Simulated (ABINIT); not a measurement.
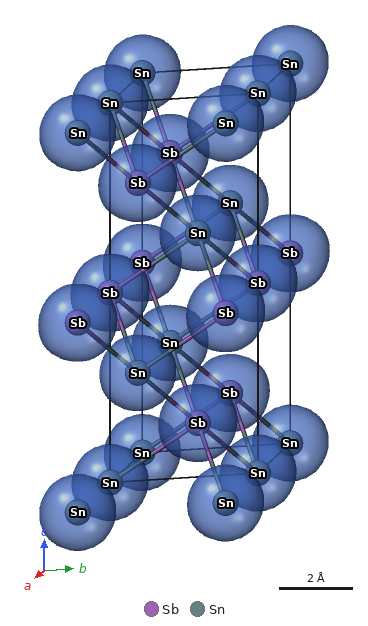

Figure 1: SnSb. Isosurface of the valence pseudo-density at 0.4 e/Å³ (blue), seen slightly off an axis. Sticks mark near contacts.

Space group R-3m.

These are results of Kohn-Sham DFT of a periodic cell, PW91, JTH PAW PBE v2.0 in ABINIT 10.8.3, not measurements.

Core electrons are frozen (PAW), and the valence fields are smoothed inside the atomic spheres.

Input file:

```
# Datasets: ground state, then fixed potential
ndtset 2

# Pseudopotentials
pp_dirpath "./"
pseudos "Sb.GGA_PBE-JTH.xml, Sn.GGA_PBE-JTH.xml"

# Structure
acell 3*1.0
rprim
     4.0693639815     2.3494483902     6.7534038148
    -4.0693639815     2.3494483902     6.7534038148
     0.0000000000    -4.6988967803     6.7534038148
ntypat 2
znucl 51 50
natom 2
typat 1 2
xcart
     0.0000000000     0.0000000001     5.3606210922
     0.0000000000     0.0000000000     0.0000000000 Angstrom

# Plane-wave basis
ecut 15.0
pawecutdg 30.0

# Exchange and correlation
ixc -109134

# Bands and occupations
occopt 3
tsmear 0.05 eV

# SCF cycle
nstep 100

# Output
iomode 3
prtwf 0
prteig 0
prtebands 0
enunit 1
prtden1 1
prtvha1 1
prtvclmb1 1
prtpot1 1

# Dataset 1
kptopt1 1
ngkpt1 8 8 8
nshiftk1 1
shiftk1 0.0 0.0 0.0
nband1 19
tolvrs1 1.0e-9

# Dataset 2: bands along G-L-B1
iscf2 -2
getden2 1
nband2 23
nbdbuf2 2
tolwfr2 1.0e-12
kptopt2 -2
ndivsm2 8
prteig2 1
prtvol2 -3
kptbounds2
     0.0000000000     0.0000000000     0.0000000000
     0.5000000000     0.0000000000     0.0000000000
     0.5000000000     0.2473520975    -0.2473520975
```

Launched as:

```sh
abinit run.abi > log 2>&1
```

Below, planes, directions and counts refer to the conventional cell (a = 4.31 Å, b = 4.31 Å, c = 10.72 Å, α = 90.00°, β = 90.00°, γ = 120.00°).

**Which contacts does the surface bridge?**

At this value the density breaks into separate islands; it holds about 75 % of the electrons treated as valence. It bridges none of the near contacts. It is pinched off along the shortest Sn–Sb (3.06 Å) contacts. On the grid the lowest density along these lines, outside the cores, is 0.25 e/Å³ (Sn–Sb, 3.06 Å).

Run time: the PW91 band structure behind this (2 atoms in its input) took 80 s of wall time on one thread of Intel Xeon Platinum 8259CL (Skylake/Cascade Lake). The host was shared, so the time is rough.
